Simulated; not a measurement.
HfCo₂

```
CELL_PARAMETERS angstrom
6.63190 0.00000 0.00000
0.00000 6.63190 0.00000
0.00000 0.00000 6.63190
ATOMIC_POSITIONS crystal
Hf 0.00000 0.00000 0.00000
Hf 0.50000 0.50000 0.00000
Hf 0.50000 0.00000 0.50000
Hf 0.00000 0.50000 0.50000
Hf 0.25000 0.25000 0.25000
Hf 0.75000 0.75000 0.25000
Hf 0.75000 0.25000 0.75000
Hf 0.25000 0.75000 0.75000
Co 0.62500 0.12500 0.12500
Co 0.12500 0.62500 0.12500
Co 0.12500 0.12500 0.62500
Co 0.62500 0.62500 0.62500
Co 0.62500 0.37500 0.37500
Co 0.12500 0.87500 0.37500
Co 0.12500 0.37500 0.87500
Co 0.62500 0.87500 0.87500
Co 0.87500 0.37500 0.12500
Co 0.37500 0.87500 0.12500
Co 0.37500 0.37500 0.62500
Co 0.87500 0.87500 0.62500
Co 0.87500 0.12500 0.37500
Co 0.37500 0.62500 0.37500
Co 0.37500 0.12500 0.87500
Co 0.87500 0.62500 0.87500
```

Space group Fd-3m; changed on purpose from its base cell (volume × 0.94); computed pressure about 15 GPa in this cell; the program warned that a starting moment wasn't kept; spin-polarised, but the moments vanished.

Theory: DFT PBEsol, scalar-relativistic, plane waves, PAW.

Question: What will maps of the valence pseudo-density and electron localisation function show?

Answer: Co–Co (2.34 Å): ρ is about 0.45 e/Å³ halfway; the ELF is about 0.30 at the midpoint; no shared electron pair shows on this line.
Hf–Co (2.75 Å): the density is about 0.29 e/Å³ at the midpoint; the ELF is about 0.25 at the midpoint (no localised pair shows between them).
Hf–Hf (2.87 Å): ρ is about 0.21 e/Å³ halfway; the ELF is about 0.10 at the midpoint; no shared electron pair shows on this line.

Question: Does the calculation give a band gap?

Answer: It has no gap at the Fermi level in this calculation.

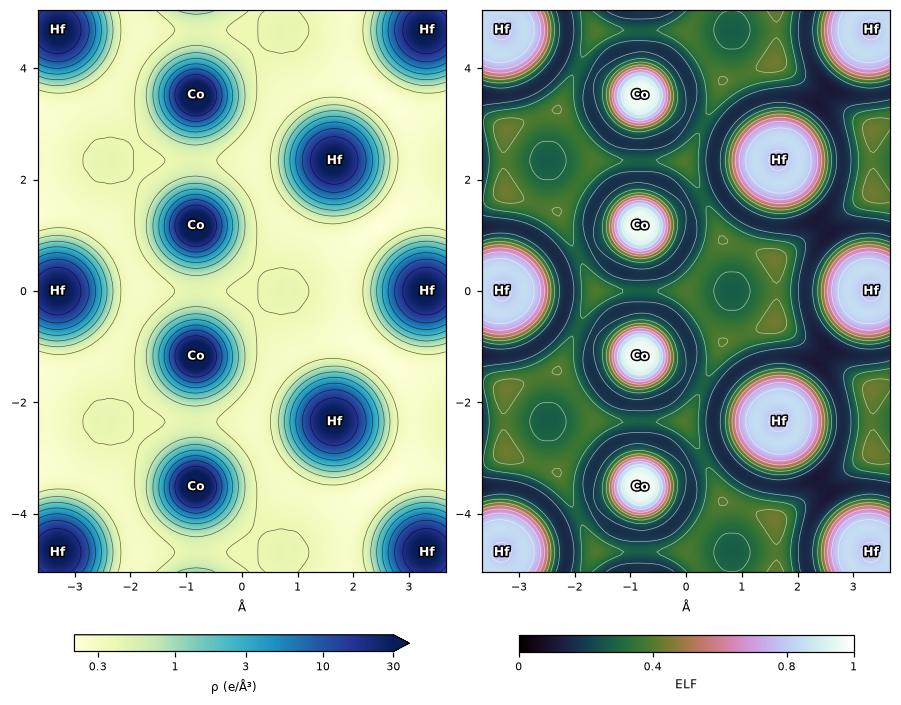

Computed valence pseudo-density and electron localisation function on the (110) plane of the conventional cell, in this order. 

The density is the valence pseudo-density of a PAW calculation; it isn't the true density close to the nuclei.

Timing: a run of the PBEsol single point behind this (6 atoms in its input) took 2.8 min of wall time on one thread of Arm Neoverse V1, with a peak memory of 0.66 GiB. Command: `dft run input.yaml --threads 1 --pin off --max-ram 2560MiB --backend cpu --events-out ev --progress --plain --runs-dir out`. The host was shared, so the time is rough. The program was a development build.
